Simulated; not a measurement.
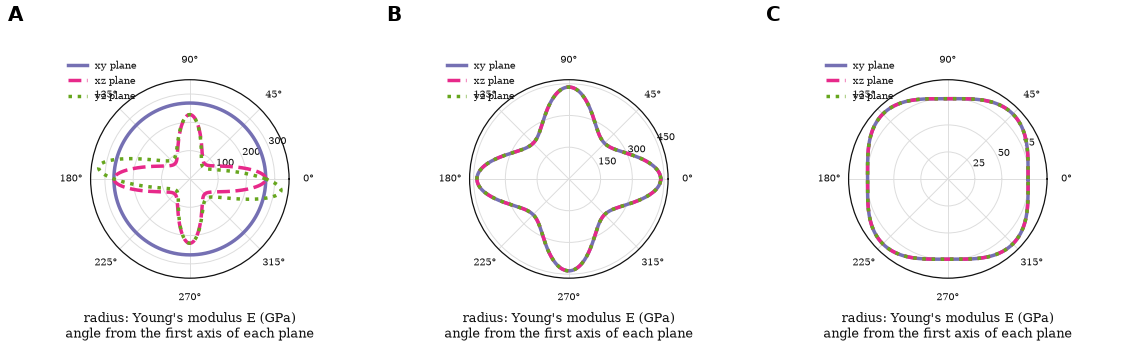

Each panel shows the Young's modulus as a function of direction in the xy, xz and yz planes for one of these solids: SiRu, Pm-3m (No. 221), 12.7 Å³/atom, ions relaxed; Sr₃SnO, Pm-3m (No. 221), 27.7 Å³/atom, ions relaxed; Ti₃C₂, P-3m1 (No. 164), 12.2 Å³/atom, ions relaxed.

How it was computed, with an electronic-structure code: elastic stress-strain coefficients at zero temperature from small strains of the given cell, Voigt order xx yy zz yz xz xy, Cartesian axes of the cell vectors; plane waves with PAW datasets, Γ-centred k mesh. Level: PBE, no spin polarisation.

### Which panel belongs to which solid?

A is Ti₃C₂ (E along x, y, z: 268, 268, 227 GPa); B is SiRu (E along x, y, z: 434, 434, 434 GPa); C is Sr₃SnO (E along x, y, z: 74.3, 74.3, 74.3 GPa).

For SiRu, limits of the calculation: metal sensitive to the k mesh.

For Sr₃SnO, limits of the calculation: metal sensitive to the k mesh.

For Ti₃C₂, limits of the calculation: bands taken in; metal sensitive to the k mesh.

Time and hardware: 3 timed runs behind this (PBE elastic-constant; inputs of 2 to 5 atoms) needed 54 s to 12 min of wall time each, on one thread of various Intel Xeon processors. The hosts were shared, and the program was a development build.
